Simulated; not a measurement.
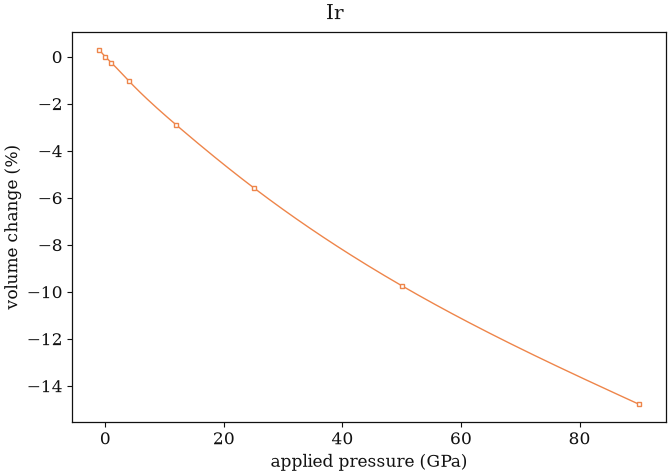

The plot gives the computed volume change against applied pressure for Ir, space group Fm-3m (No. 225).

The given structure:
```
CELL_PARAMETERS angstrom
0.00000 1.92210 1.92210
1.92210 0.00000 1.92210
1.92210 1.92210 0.00000
ATOMIC_POSITIONS crystal
Ir 0.00000 0.00000 0.00000
```

Computed with an electronic-structure code: volume, enthalpy and cell of a crystal along a series of hydrostatic pressures at zero temperature, keeping its symmetry; changes are against the given cell; the k mesh follows the cell and the gap; plane waves with PAW datasets, Γ-centred k mesh; energies extrapolated to zero smearing. Level: r2SCAN, no spin polarisation.

```
                        setting     value
                    wave cutoff    500 eV
                    occupations  Gaussian
        k mesh at zero pressure  18×18×18
smearing width at zero pressure    0.1 eV
```

From this curve and the settings, what does the calculation give for the change of a and enthalpy change at the same points?

The change of a falls from 0.10 % at applied pressure −1 GPa to −5.19 % at 90 GPa. The enthalpy change rises from −0.09 eV/atom at applied pressure −1 GPa to 7.30 eV/atom at 90 GPa.

```json
{"applied pressure (GPa)": "-1", "change of a (%)": "0.10", "enthalpy change (eV/atom)": "-0.09"}
{"applied pressure (GPa)": "0", "change of a (%)": "0.00", "enthalpy change (eV/atom)": "0.00"}
{"applied pressure (GPa)": "1", "change of a (%)": "-0.08", "enthalpy change (eV/atom)": "0.09"}
{"applied pressure (GPa)": "4", "change of a (%)": "-0.35", "enthalpy change (eV/atom)": "0.35"}
{"applied pressure (GPa)": "12", "change of a (%)": "-0.98", "enthalpy change (eV/atom)": "1.05"}
{"applied pressure (GPa)": "25", "change of a (%)": "-1.89", "enthalpy change (eV/atom)": "2.15"}
{"applied pressure (GPa)": "50", "change of a (%)": "-3.36", "enthalpy change (eV/atom)": "4.19"}
{"applied pressure (GPa)": "90", "change of a (%)": "-5.19", "enthalpy change (eV/atom)": "7.30"}
```

Caveats: far from the equilibrium volume.

Time and hardware: 8 timed runs behind this took 18 to 39 s of wall time each (median 29 s), on one thread of Intel Xeon Platinum 8259CL (Skylake/Cascade Lake). Of these: r2SCAN cell relaxation, 39 s. Launch command: `dft run input.yaml --threads 1 --pin off --max-ram 2560MiB --backend cpu --events-out ev --progress --plain --runs-dir out`. The hosts were shared with other jobs. The program was a development build.
